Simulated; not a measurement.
Run report: SnSe, single-point calculation (part 2 of 2)

Continued. System: SnSe (slab, 12 atoms in the cell). Method: DFT PBE, scalar-relativistic, plane waves, PAW, no spin polarisation; cutoff 420 eV, 8×6×1 k-mesh, Gaussian smearing of 0.05 eV. The structure derives from an entry of the Crystallography Open Database. It belongs to a series of runs on one base structure; here: (1 1 0) slab cut from the bulk.

**Output, continued**
```
  k-point 1: bands = ["-45.6940", "-45.6939", "-45.6929", "-45.6928", "-45.6700", "-45.6699", "-45.6650", "-45.6649", "-45.6602", "-45.6601", "-45.4154", "-45.4154", "-45.4140", "-45.4139", "-45.4113", "-45.4113", "-45.4110", "-45.4109", "-45.4094", "-45.4094", "-44.7342", "-44.7342", "-44.7229", "-44.7228", "-44.7187", "-44.7187", "-44.6869", "-44.6868", "-44.6860", "-44.6860", "-19.8225", "-19.8224", "-19.8167", "-19.8166", "-19.7609", "-19.7608", "-19.7483", "-19.7482", "-19.7433", "-19.7432", "-19.5447", "-19.5369", "-19.5346", "-19.5330", "-19.5324", "-19.5282", "-19.5276", "-19.5274", "-19.5221", "-19.5208", "-19.2010", "-19.2009", "-19.1803", "-19.1802", "-19.1787", "-19.1786", "-19.1562", "-19.1561", "-19.1541", "-19.1540", "-11.4163", "-11.1651", "-10.7537", "-10.5029", "-9.8399", "-9.8334", "-5.2823", "-5.0279", "-4.7961", "-4.3461", "-4.1795", "-3.5135", "-2.3267", "-1.9964", "-1.3595", "-1.1258", "-0.9038", "-0.6554", "-0.5740", "-0.1498", "0.0082", "0.0828", "0.0938", "0.3977", "0.4230", "0.9708", "1.0004", "1.1266", "1.2340", "1.8942", "2.6809", "3.5250", "3.7635", "3.7855", "4.3096", "4.6312", "4.7655", "5.2074", "5.3054", "5.4999", "5.5435", "5.8059", "5.8361", "5.9166", "6.0669", "6.3470", "6.4286", "6.7661"]
  k-point 2: bands = ["-45.6940", "-45.6939", "-45.6929", "-45.6928", "-45.6700", "-45.6699", "-45.6650", "-45.6649", "-45.6602", "-45.6601", "-45.4154", "-45.4154", "-45.4139", "-45.4139", "-45.4113", "-45.4113", "-45.4110", "-45.4109", "-45.4094", "-45.4094", "-44.7342", "-44.7342", "-44.7229", "-44.7228", "-44.7187", "-44.7187", "-44.6869", "-44.6868", "-44.6860", "-44.6860", "-19.8225", "-19.8224", "-19.8167", "-19.8166", "-19.7609", "-19.7608", "-19.7484", "-19.7483", "-19.7425", "-19.7424", "-19.5420", "-19.5377", "-19.5346", "-19.5337", "-19.5322", "-19.5288", "-19.5262", "-19.5258", "-19.5230", "-19.5218", "-19.1999", "-19.1998", "-19.1803", "-19.1802", "-19.1788", "-19.1787", "-19.1562", "-19.1561", "-19.1541", "-19.1540", "-11.2618", "-11.0807", "-10.7756", "-10.6761", "-9.8717", "-9.8591", "-5.5415", "-5.3829", "-5.0119", "-4.6462", "-4.5303", "-4.0326", "-1.0970", "-1.0313", "-0.9185", "-0.5383", "-0.5115", "-0.4053", "-0.1176", "-0.1076", "-0.0201", "0.1815", "0.3826", "0.9332", "0.9727", "1.0955", "1.0971", "1.3994", "1.4959", "1.9867", "2.5946", "2.9289", "3.6648", "3.6918", "3.8504", "3.9754", "3.9883", "4.0614", "4.4202", "4.6636", "5.1053", "5.1812", "5.2180", "5.4305", "5.7151", "5.8369", "6.1958", "6.2086"]
  k-point 19: bands = ["-45.6940", "-45.6939", "-45.6928", "-45.6927", "-45.6700", "-45.6699", "-45.6650", "-45.6649", "-45.6602", "-45.6601", "-45.4154", "-45.4154", "-45.4139", "-45.4139", "-45.4114", "-45.4113", "-45.4110", "-45.4110", "-45.4094", "-45.4094", "-44.7342", "-44.7342", "-44.7229", "-44.7228", "-44.7187", "-44.7187", "-44.6869", "-44.6869", "-44.6860", "-44.6859", "-19.8231", "-19.8230", "-19.8126", "-19.8125", "-19.7639", "-19.7638", "-19.7481", "-19.7480", "-19.7389", "-19.7388", "-19.5438", "-19.5438", "-19.5315", "-19.5315", "-19.5282", "-19.5282", "-19.5236", "-19.5235", "-19.5235", "-19.5234", "-19.1932", "-19.1931", "-19.1839", "-19.1838", "-19.1783", "-19.1782", "-19.1643", "-19.1642", "-19.1474", "-19.1473", "-10.7323", "-10.7322", "-10.4845", "-10.4845", "-9.6359", "-9.6358", "-5.6396", "-5.6395", "-5.1182", "-5.1182", "-4.7347", "-4.7347", "-2.1046", "-2.1046", "-1.8325", "-1.8325", "-1.0978", "-1.0978", "-0.6339", "-0.6339", "0.3051", "0.3051", "0.4223", "0.4223", "1.3733", "1.3733", "1.8257", "1.8257", "2.0035", "2.0035", "2.3387", "2.3388", "3.1207", "3.1207", "3.5124", "3.5124", "3.6871", "3.6871", "3.7488", "3.7489", "4.6442", "4.6442", "5.4704", "5.4704", "6.2954", "6.2954", "6.6545", "6.6545"]
```

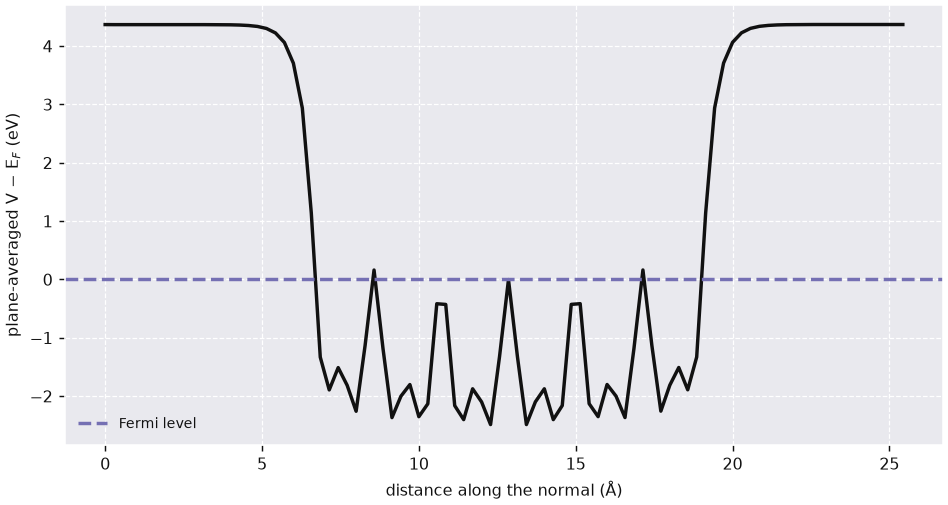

*Plane average of the electrostatic potential energy of an electron across the cell, from the Fermi level.*

The vacuum level lies 4.37 eV above the Fermi level.

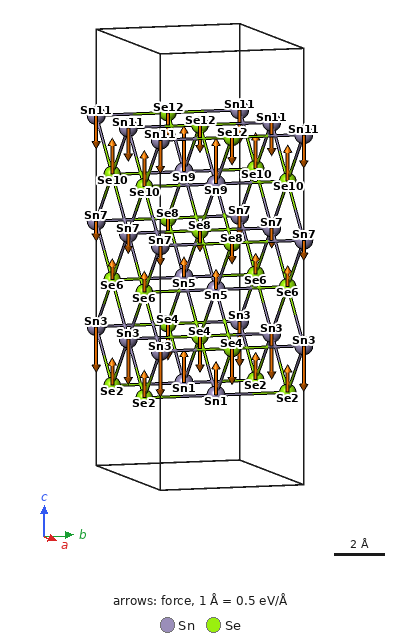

*Forces on the atoms as orange arrows (ball-and-stick view of the 2 × 1 repeat of the cell, with the vacuum cut short, seen slightly off an axis; atoms are numbered from 1 in the order of the input).*

The largest act on Sn3, Sn9 (0.94 eV/Å); Se4, Se10 (0.75 eV/Å); Sn1, Sn11 (0.69 eV/Å); Se2, Se12 (0.57 eV/Å), among others. The geometry is not a stationary point of this energy.

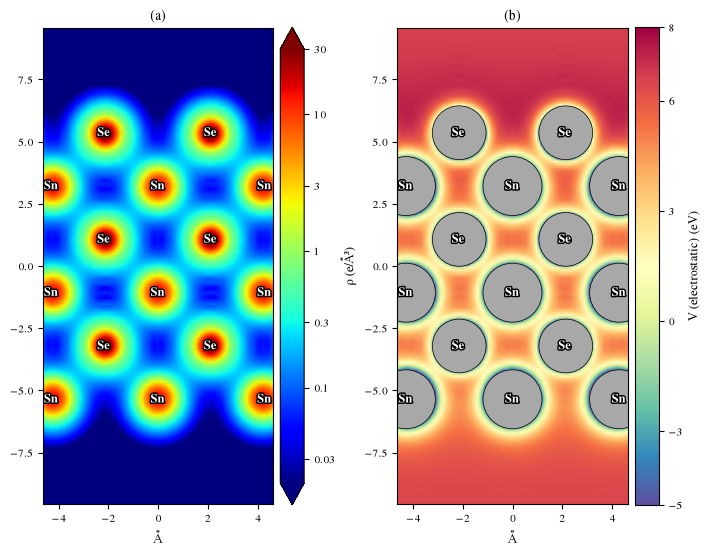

*(a) valence pseudo-density; (b) electrostatic potential energy of an electron on the (010) plane of the calculation cell, a cut from vacuum to vacuum. Grey discs, where drawn, cover atomic cores.*

The section cuts through Sn and Se sites. Sn–Se (3.03 Å): ρ at the midpoint is about 0.22 e/Å³. The density dies away to nearly zero in the vacuum. The plotted fields are those of the smooth pseudo-waves, so they aren't physical inside the PAW spheres.

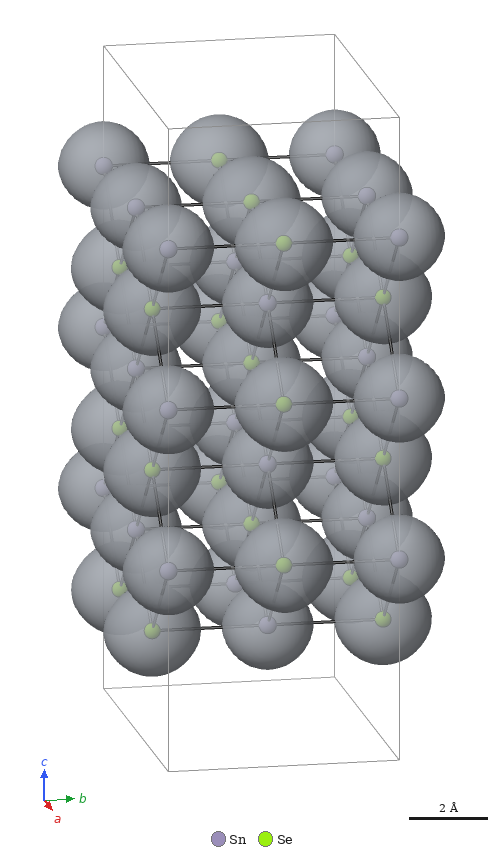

*Isosurface of the valence charge density (pseudo) at 0.3 e/Å³ (grey), seen slightly off an axis. Sticks mark near contacts.*

At this value the density breaks into separate islands; it holds about 85 % of the electrons treated as valence (semicore included). It is pinched off along the Sn–Se (3.03 Å) contacts. On the grid the lowest density along these lines, outside the cores, is 0.21 e/Å³ (Sn–Se, 3.03 Å).

This output came from the following input.

**The input**
```yaml
crystal:
  lattice:
    - [4.286213786, 0.0, 0.0]
    - [0.0, 6.0616216674, 0.0]
    - [0.0, 0.0, 25.715534465]
  atoms:
    - { symbol: Sn, position: [0.5, 0.5, 0.2916525033] }
    - { symbol: Se, position: [0.5, 0.0, 0.2916525033] }
    - { symbol: Sn, position: [0.0, 0.0, 0.374991502] }
    - { symbol: Se, position: [0.0, 0.5, 0.374991502] }
    - { symbol: Sn, position: [0.5, 0.5, 0.4583305007] }
    - { symbol: Se, position: [0.5, 0.0, 0.4583305007] }
    - { symbol: Sn, position: [0.0, 0.0, 0.5416694993] }
    - { symbol: Se, position: [0.0, 0.5, 0.5416694993] }
    - { symbol: Sn, position: [0.5, 0.5, 0.625008498] }
    - { symbol: Se, position: [0.5, 0.0, 0.625008498] }
    - { symbol: Sn, position: [0.0, 0.0, 0.7083474967] }
    - { symbol: Se, position: [0.0, 0.5, 0.7083474967] }
basis:
  ecutwfc: 420
kpoints:
  mp_grid: { grid: [8, 6, 1] }
hamiltonian:
  xc: pbe
scf:
  occupations: { method: gaussian, width: 0.05 }
output:
  forces: true
  stress: true
  eigenvalues: true
  write_density: true
  write_potential: true
  elf: true
  volumetric_format: npy
efield:
  axis: 3
  dipole_correction: true
  ramp_width: 0.04
```

Command:
```bash
dft run input.yaml --threads 1 --pin off --max-ram 2560MiB --backend cpu --events-out ev --progress --plain --runs-dir out
```

**Key numbers**

| quantity | value |
| --- | --- |
| outcome | converged |
| electrons treated | 180 |
| free energy | −68963.5308 eV |
| vacuum level above the Fermi level, top face | 4.37 eV |
| vacuum level above the Fermi level, bottom face | 4.37 eV |
| Fermi energy | 2.174 eV |
| gap on the k-point mesh | 0.34 eV |
| work function (upper face) | 4.37 eV |
| largest force (length of the vector) | 0.944 eV/Å |
| hardware | 1 thread of Arm Neoverse V2, 24 GiB of memory available, shared host |
| wall time | 3.7 min |
| peak memory | 1.4 GiB |

**Remarks**

Warnings of the run: the exchange-correlation potential is rough where the density is thin.
